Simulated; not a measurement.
## Geometry relaxation, with input and output: TiAl (part 1 of 2)

TiAl (slab, 8 atoms in the cell), computed with DFT PBEsol, scalar-relativistic, plane waves, PAW, no spin polarisation.

The structure derives from an entry of the Crystallography Open Database. The input holds or restrains some coordinates. It belongs to a series of runs on one base structure; here: clean slab, lower half held. Figures and captions count atoms from 1; the log counts them from 0 in places.

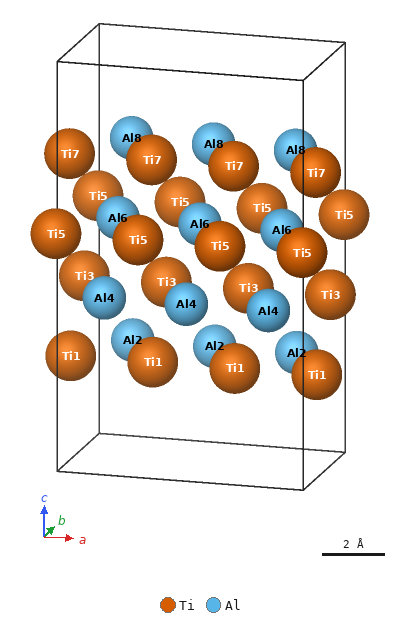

Figure 1. The structure as given in the input (spheres-only view of the 3 × 1 repeat of the cell, with the vacuum cut short, seen slightly off an axis; atoms are numbered from 1 in the order of the input). An atom can appear more than once, as a periodic image.

The input
```yaml
crystal:
  lattice:
    - [2.7951585984, 0.0, 0.0]
    - [0.0, 4.9116531041, 0.0]
    - [0.0, 0.0, 23.8951857509]
  atoms:
    - { symbol: Ti, position: [0.0, 0.3238601684, 0.3557201894] }
    - { symbol: Al, position: [0.5, 0.8238601684, 0.3557201894] }
    - { symbol: Ti, position: [0.0, 0.6477203369, 0.4519067298] }
    - { symbol: Al, position: [0.5, 0.1477203369, 0.4519067298] }
    - { symbol: Ti, position: [0.0, 0.9715805053, 0.5480932702] }
    - { symbol: Al, position: [0.5, 0.4715805053, 0.5480932702] }
    - { symbol: Ti, position: [0.0, 0.2954406738, 0.6442798106] }
    - { symbol: Al, position: [0.5, 0.7954406738, 0.6442798106] }
basis:
  ecutwfc: 420
kpoints:
  mp_grid: { grid: [10, 6, 1] }
hamiltonian:
  xc: pbesol
scf:
  occupations: { method: gaussian, width: 0.1 }
output:
  forces: true
  eigenvalues: true
relax:
  adjacent_minimum: "off"
  f_tol: 0.03
  max_steps: 70
  constraints: [{ sites: [0, 1, 2, 3] }]
efield:
  axis: 3
  dipole_correction: true
  ramp_width: 0.04
```

Run on 2 threads of Intel Xeon @ 2.50GHz (Skylake/Cascade Lake), 64 GiB of memory available, shared host.

Run as:
```bash
dft run input.yaml --threads 2 --pin off --max-ram 5120MiB --backend cpu --events-out ev --progress --plain --runs-dir out
```

What the program printed
```
Engine: dft, x86_64-unknown-linux-gnu
Pseudopotentials: kind: paw
Pseudopotential: Ti, paw, valence charge 12, recommended cutoff 420 eV (normal), Ti.paw
Pseudopotential: Al, paw, valence charge 3, recommended cutoff 420 eV (normal), Al.paw
Functional definition: PBEsol
  exchange = pbesol_x
  correlation = pbesol_c
Crystal: 8 atoms, lattice volume = 328.053 Å³
Basis set: ecut = 420 eV, 6463 PW (Γ), exchange–correlation on 40×72×320 points (8 copies of the dense FFT grid, shifted against one another)
Bands: 38, of which v1, the nominal top of the filled ones, is band 30 counted from 1 (29 counted from 0)
Symmetry: 2 space group operations
k-points: 24 of 60 (time reversal used)
Non-local potential: Ti, projectors of the file, l = 0: 3, l = 1: 2, l = 2: 3, l = 3: 1
Non-local potential: Al, projectors of the file, l = 0: 2, l = 1: 2, l = 2: 1
PAW form: soft (Blöchl's): semilocal exchange-correlation on the pseudo side does not see the compensation charge
PAW frozen core: Ti, regenerated for the run's functional, and the local potential with it (the file was generated under x = pbe(κ = 0.804, μ = 0.2195149727645171), c = pbe(β = 0.06672455060314922))
PAW frozen core: Al, regenerated for the run's functional, and the local potential with it (the file was generated under x = pbe(κ = 0.804, μ = 0.2195149727645171), c = pbe(β = 0.06672455060314922))
PAW one-centre angular grid: Ti, 590 points (default); XC on 64 Gauss nodes
PAW one-centre angular grid: Al, 110 points (default); XC on 64 Gauss nodes
Initial density: superposition of atomic densities (neutral atoms: chi_scale 0, normalization atom), corrected by the library's trained network
Initial wavefunctions: pseudopotential atomic-orbital guess
Functional: x = pbesol(κ = 0.804, μ = 0.12345679012345678), c = pbesol(β = 0.046)
SCF iter   1: F=—  HF=-11993.845469 eV  |F-HF|=—  |Δ(HF+E_count)|=         —  Δρ=1.01e-2  dr2=2.03e0  ethr=1.77e-3  p=0.000 e·Å  D=2.29e-14 V/Å  ΔV_dip=-0.00 eV  dr2_dipole=2.04e-5  V_vac-E_F(+/−)=4.41/4.41 eV  ⟨swp⟩=8.1  Hψ=4326  notcnv=0
efield: sawtooth ramp at fractional position 0.9800 (placed from the atoms, in the widest stretch of the axis that holds none; the zero of the levels goes with the place), width 0.0400; the density the first Hamiltonian is built on has a dipole p = 0.000 e·Å; the dipole correction subtracts the counter field D = 2.29e-14 V/Å, which shifts the + side's vacuum level by -0.00 eV against the − side's; the planar-averaged density in the ramp window peaks in size at 1.2e-5 e/Å³
preconditioner: auto → LDOS  [metal: Δε(μ)=0.036 eV  Ē_g=3.620 eV  σ=0.100 eV  W_gap=0.20  n_scr=40 (ndim 8)  ℏωp=10.8 eV  f_vac=0.528  D(μ)=7.38/eV (n_scr^D=36)  β→1.0]
SCF iter   2: F=—  HF=-11993.792377 eV  |F-HF|=—  |Δ(HF+E_count)|=   5.31e-2  Δρ=4.85e-3  dr2=4.46e-1  ethr=1.77e-3  p=-0.000 e·Å  D=-4.95e-5 V/Å  ΔV_dip=0.00 eV  dr2_dipole=2.61e-5  V_vac-E_F(+/−)=4.30/4.30 eV  ⟨swp⟩=2.1  Hψ=1244  notcnv=0  defer=31
SCF iter   3: F=—  HF=-11993.779964 eV  |F-HF|=—  |Δ(HF+E_count)|=   1.24e-2  Δρ=7.57e-4  dr2=3.36e-3  ethr=7.43e-4  p=-0.000 e·Å  D=-2.13e-5 V/Å  ΔV_dip=0.00 eV  dr2_dipole=5.39e-6  V_vac-E_F(+/−)=4.32/4.31 eV  ⟨swp⟩=2.0  Hψ=1013  notcnv=0  defer=31
SCF iter   4: F=—  HF=-11993.780754 eV  |F-HF|=—  |Δ(HF+E_count)|=   7.90e-4  Δρ=3.78e-4  dr2=1.14e-3  ethr=5.61e-6  p=-0.000 e·Å  D=-2.46e-7 V/Å  ΔV_dip=0.00 eV  dr2_dipole=8.14e-9  V_vac-E_F(+/−)=4.31/4.31 eV  ⟨swp⟩=2.4  Hψ=1286  notcnv=0  defer=31
SCF iter   5: F=—  HF=-11993.780745 eV  |F-HF|=—  |Δ(HF+E_count)|=   8.88e-6  Δρ=1.22e-4  dr2=3.66e-5  ethr=1.90e-6  p=0.000 e·Å  D=9.21e-8 V/Å  ΔV_dip=-0.00 eV  dr2_dipole=8.77e-8  V_vac-E_F(+/−)=4.31/4.31 eV  ⟨swp⟩=1.9  Hψ=1000  notcnv=0  defer=31
SCF iter   6: F=-11993.780768 eV  HF=-11993.780781 eV  |F-HF|=1.27e-5  |Δ(HF+E_count)|=   3.64e-5  Δρ=4.90e-5  dr2=1.95e-5  ethr=3.75e-8  p=-0.000 e·Å  D=-5.00e-7 V/Å  ΔV_dip=0.00 eV  dr2_dipole=4.26e-9  V_vac-E_F(+/−)=4.31/4.31 eV  ⟨swp⟩=13.2  Hψ=4382  notcnv=0
SCF 1 converged in 6 iterations: F = -11993.780768 eV  dr2 = 1.95e-5
  greatest PAW one-centre occupation: 0.999 electrons in one spin orbital (limit 2), on the Ti atom at site 4 (counted from 0), in its partial waves of l = 0
relax step   1: F+E_penalty+E_count = -11993.78076829 eV  Δ(F+E_penalty+E_count) = +0.000e0 eV  max|allowed force component| = 3.662e-1 eV/Å  Δτ_max = 0.0000 Å  (6 SCF iters, dr2 threshold 2.25e-5 eV, accepted)
Initial density: handed on by an earlier stage of this run
Initial wavefunctions: those handed on with the density
iter 1 solved again at ethr=4.90e-4 eV; its pass at ethr=3.10e-3 eV (dr2=2.94e-1 eV) is discarded
SCF iter   1: F=—  HF=-11993.818490 eV  |F-HF|=—  |Δ(HF+E_count)|=         —  Δρ=5.18e-3  dr2=4.85e-1  ethr=4.90e-4  p=-0.000 e·Å  D=-6.17e-7 V/Å  ΔV_dip=0.00 eV  dr2_dipole=1.31e-1  V_vac-E_F(+/−)=4.34/4.34 eV  ⟨swp⟩=1.7  Hψ=3201  notcnv=0  defer=32
efield: sawtooth ramp at fractional position 0.9800 (handed on by an earlier solve), width 0.0400; the density the first Hamiltonian is built on has a dipole p = -0.000 e·Å; the dipole correction subtracts the counter field D = -6.17e-7 V/Å, which shifts the + side's vacuum level by +0.00 eV against the − side's; the planar-averaged density in the ramp window peaks in size at 1.1e-6 e/Å³
eigensolver tolerance schedule calibrated: the retry pair's looser diagonalisation under-reported the residual by θ = 0.39 (0.49/decade); ethr = c·dr2/N_el runs at the constant in force after the calibration composes with the one it found (an armed cap, an earlier calibration), c = 4.1e-3
preconditioner: auto → LDOS  [metal: Δε(μ)=0.019 eV  Ē_g=3.604 eV  σ=0.100 eV  W_gap=0.11  n_scr=40 (ndim 8)  ℏωp=10.8 eV  f_vac=0.531  D(μ)=10.11/eV (n_scr^D=56)  β→1.0]
SCF iter   2: F=—  HF=-11993.806283 eV  |F-HF|=—  |Δ(HF+E_count)|=   1.22e-2  Δρ=3.08e-3  dr2=9.58e-2  ethr=3.34e-5  p=-0.002 e·Å  D=-9.73e-4 V/Å  ΔV_dip=0.02 eV  dr2_dipole=1.36e-2  V_vac-E_F(+/−)=4.34/4.31 eV  ⟨swp⟩=3.0  Hψ=2078  notcnv=0  defer=32
SCF iter   3: F=—  HF=-11993.800577 eV  |F-HF|=—  |Δ(HF+E_count)|=   5.71e-3  Δρ=8.34e-4  dr2=5.84e-3  ethr=6.60e-6  p=-0.004 e·Å  D=-2.30e-3 V/Å  ΔV_dip=0.06 eV  dr2_dipole=1.10e-3  V_vac-E_F(+/−)=4.37/4.31 eV  ⟨swp⟩=2.6  Hψ=1651  notcnv=0  defer=32
SCF iter   4: F=—  HF=-11993.800101 eV  |F-HF|=—  |Δ(HF+E_count)|=   4.77e-4  Δρ=3.26e-4  dr2=4.95e-4  ethr=4.02e-7  p=-0.005 e·Å  D=-2.97e-3 V/Å  ΔV_dip=0.07 eV  dr2_dipole=1.03e-4  V_vac-E_F(+/−)=4.38/4.31 eV  ⟨swp⟩=3.0  Hψ=1941  notcnv=0  defer=34
SCF iter   5: F=—  HF=-11993.800230 eV  |F-HF|=—  |Δ(HF+E_count)|=   1.30e-4  Δρ=1.42e-4  dr2=1.15e-4  ethr=3.41e-8  p=-0.007 e·Å  D=-3.65e-3 V/Å  ΔV_dip=0.09 eV  dr2_dipole=1.91e-5  V_vac-E_F(+/−)=4.40/4.31 eV  ⟨swp⟩=3.0  Hψ=1838  notcnv=0  defer=34
SCF iter   6: F=—  HF=-11993.800265 eV  |F-HF|=—  |Δ(HF+E_count)|=   3.44e-5  Δρ=6.18e-5  dr2=2.17e-5  ethr=7.90e-9  p=-0.007 e·Å  D=-3.98e-3 V/Å  ΔV_dip=0.10 eV  dr2_dipole=1.45e-6  V_vac-E_F(+/−)=4.40/4.31 eV  ⟨swp⟩=3.0  Hψ=1855  notcnv=0  defer=34
SCF iter   7: F=-11993.800272 eV  HF=-11993.800271 eV  |F-HF|=1.37e-6  |Δ(HF+E_count)|=   6.03e-6  Δρ=1.95e-5  dr2=1.08e-6  ethr=5.77e-10  p=-0.008 e·Å  D=-4.15e-3 V/Å  ΔV_dip=0.10 eV  dr2_dipole=2.04e-9  V_vac-E_F(+/−)=4.41/4.31 eV  ⟨swp⟩=14.3  Hψ=4550  notcnv=0
SCF 2 converged in 7 iterations: F = -11993.800272 eV  dr2 = 1.08e-6
  greatest PAW one-centre occupation: 0.999 electrons in one spin orbital (limit 2), on the Ti atom at site 2 (counted from 0), in its partial waves of l = 0
relax step   2: F+E_penalty+E_count = -11993.80027233 eV  Δ(F+E_penalty+E_count) = -1.950e-2 eV  max|allowed force component| = 2.230e-1 eV/Å  Δτ_max = 0.1231 Å  (7 SCF iters, dr2 threshold 8.38e-6 eV, accepted)
SCF iter   1: F=—  HF=-11993.807267 eV  |F-HF|=—  |Δ(HF+E_count)|=         —  Δρ=1.70e-3  dr2=6.21e-2  ethr=6.82e-4  p=-0.008 e·Å  D=-4.15e-3 V/Å  ΔV_dip=0.10 eV  dr2_dipole=1.34e-2  V_vac-E_F(+/−)=4.40/4.30 eV  ⟨swp⟩=2.6  Hψ=1682  notcnv=0  defer=37
efield: sawtooth ramp at fractional position 0.9800 (handed on by an earlier solve), width 0.0400; the density the first Hamiltonian is built on has a dipole p = -0.008 e·Å; the dipole correction subtracts the counter field D = -4.15e-3 V/Å, which shifts the + side's vacuum level by +0.10 eV against the − side's; the planar-averaged density in the ramp window peaks in size at 8.0e-7 e/Å³
preconditioner: auto → LDOS  [metal: Δε(μ)=0.020 eV  Ē_g=3.594 eV  σ=0.100 eV  W_gap=0.11  n_scr=40 (ndim 8)  ℏωp=10.8 eV  f_vac=0.528  D(μ)=10.26/eV (n_scr^D=58)  β→1.0]
SCF iter   2: F=—  HF=-11993.805675 eV  |F-HF|=—  |Δ(HF+E_count)|=   1.59e-3  Δρ=9.44e-4  dr2=1.03e-2  ethr=1.03e-4  p=-0.007 e·Å  D=-3.80e-3 V/Å  ΔV_dip=0.09 eV  dr2_dipole=1.83e-3  V_vac-E_F(+/−)=4.40/4.31 eV  ⟨swp⟩=1.8  Hψ=1152  notcnv=0  defer=31
SCF iter   3: F=—  HF=-11993.805196 eV  |F-HF|=—  |Δ(HF+E_count)|=   4.79e-4  Δρ=2.83e-4  dr2=4.27e-4  ethr=1.71e-5  p=-0.006 e·Å  D=-3.35e-3 V/Å  ΔV_dip=0.08 eV  dr2_dipole=4.05e-6  V_vac-E_F(+/−)=4.39/4.31 eV  ⟨swp⟩=2.1  Hψ=1222  notcnv=0  defer=31
SCF iter   4: F=—  HF=-11993.805105 eV  |F-HF|=—  |Δ(HF+E_count)|=   9.02e-5  Δρ=1.21e-4  dr2=5.81e-5  ethr=7.12e-7  p=-0.006 e·Å  D=-3.21e-3 V/Å  ΔV_dip=0.08 eV  dr2_dipole=3.85e-7  V_vac-E_F(+/−)=4.39/4.31 eV  ⟨swp⟩=2.3  Hψ=1503  notcnv=0  defer=31
SCF iter   5: F=—  HF=-11993.805120 eV  |F-HF|=—  |Δ(HF+E_count)|=   1.41e-5  Δρ=5.05e-5  dr2=7.61e-6  ethr=9.69e-8  p=-0.005 e·Å  D=-3.02e-3 V/Å  ΔV_dip=0.07 eV  dr2_dipole=3.85e-7  V_vac-E_F(+/−)=4.38/4.31 eV  ⟨swp⟩=2.3  Hψ=1484  notcnv=0  defer=31
SCF iter   6: F=-11993.805124 eV  HF=-11993.805124 eV  |F-HF|=2.50e-7  |Δ(HF+E_count)|=   4.61e-6  Δρ=2.09e-5  dr2=1.53e-6  ethr=5.18e-9  p=-0.005 e·Å  D=-2.92e-3 V/Å  ΔV_dip=0.07 eV  dr2_dipole=1.86e-7  V_vac-E_F(+/−)=4.38/4.31 eV  ⟨swp⟩=12.8  Hψ=4553  notcnv=0
SCF 3 converged in 6 iterations: F = -11993.805124 eV  dr2 = 1.53e-6
relax step   3: F+E_penalty+E_count = -11993.80512445 eV  Δ(F+E_penalty+E_count) = -4.852e-3 eV  max|allowed force component| = 1.688e-2 eV/Å  Δτ_max = 0.0397 Å  (6 SCF iters, dr2 threshold 3.11e-6 eV, accepted)
iter 1 solved again at ethr=2.60e-9 eV; its pass at ethr=3.10e-3 eV (dr2=1.56e-6 eV) is discarded
SCF iter   1: F=—  HF=-11993.805151 eV  |F-HF|=—  |Δ(HF+E_count)|=         —  Δρ=2.10e-5  dr2=1.56e-6  ethr=2.60e-9  p=-0.005 e·Å  D=-2.92e-3 V/Å  ΔV_dip=0.07 eV  dr2_dipole=2.22e-7  V_vac-E_F(+/−)=4.38/4.31 eV  ⟨swp⟩=1.0  Hψ=2400  notcnv=0
efield: sawtooth ramp at fractional position 0.9800 (handed on by an earlier solve), width 0.0400; the density the first Hamiltonian is built on has a dipole p = -0.005 e·Å; the dipole correction subtracts the counter field D = -2.92e-3 V/Å, which shifts the + side's vacuum level by +0.07 eV against the − side's; the planar-averaged density in the ramp window peaks in size at 8.2e-7 e/Å³
preconditioner: auto → LDOS  [metal: Δε(μ)=0.019 eV  Ē_g=3.595 eV  σ=0.100 eV  W_gap=0.11  n_scr=40 (ndim 8)  ℏωp=10.8 eV  f_vac=0.529  D(μ)=10.12/eV (n_scr^D=56)  β→1.0]
SCF iter   2: F=—  HF=-11993.805125 eV  |F-HF|=—  |Δ(HF+E_count)|=   2.57e-5  Δρ=1.40e-5  dr2=8.03e-7  ethr=2.60e-9  p=-0.005 e·Å  D=-2.89e-3 V/Å  ΔV_dip=0.07 eV  dr2_dipole=8.14e-8  V_vac-E_F(+/−)=4.38/4.31 eV  ⟨swp⟩=2.0  Hψ=1478  notcnv=0
SCF iter   3: F=—  HF=-11993.805125 eV  |F-HF|=—  |Δ(HF+E_count)|=   1.78e-7  Δρ=6.88e-6  dr2=1.26e-7  ethr=1.34e-9  p=-0.005 e·Å  D=-2.88e-3 V/Å  ΔV_dip=0.07 eV  dr2_dipole=4.70e-9  V_vac-E_F(+/−)=4.38/4.31 eV  ⟨swp⟩=2.0  Hψ=1384  notcnv=0
SCF iter   4: F=-11993.805125 eV  HF=-11993.805125 eV  |F-HF|=2.36e-8  |Δ(HF+E_count)|=   1.90e-7  Δρ=2.51e-6  dr2=2.36e-8  ethr=1.67e-10  p=-0.005 e·Å  D=-2.86e-3 V/Å  ΔV_dip=0.07 eV  dr2_dipole=2.88e-9  V_vac-E_F(+/−)=4.38/4.31 eV  ⟨swp⟩=5.6  Hψ=3228  notcnv=0
SCF 4 converged in 4 iterations: F = -11993.805125 eV  dr2 = 2.36e-8
relax step   4: F+E_penalty+E_count = -11993.80512545 eV  Δ(F+E_penalty+E_count) = -1.003e-6 eV  max|allowed force component| = 1.675e-2 eV/Å  Δτ_max = 0.0000 Å  (4 SCF iters, accepted)
```
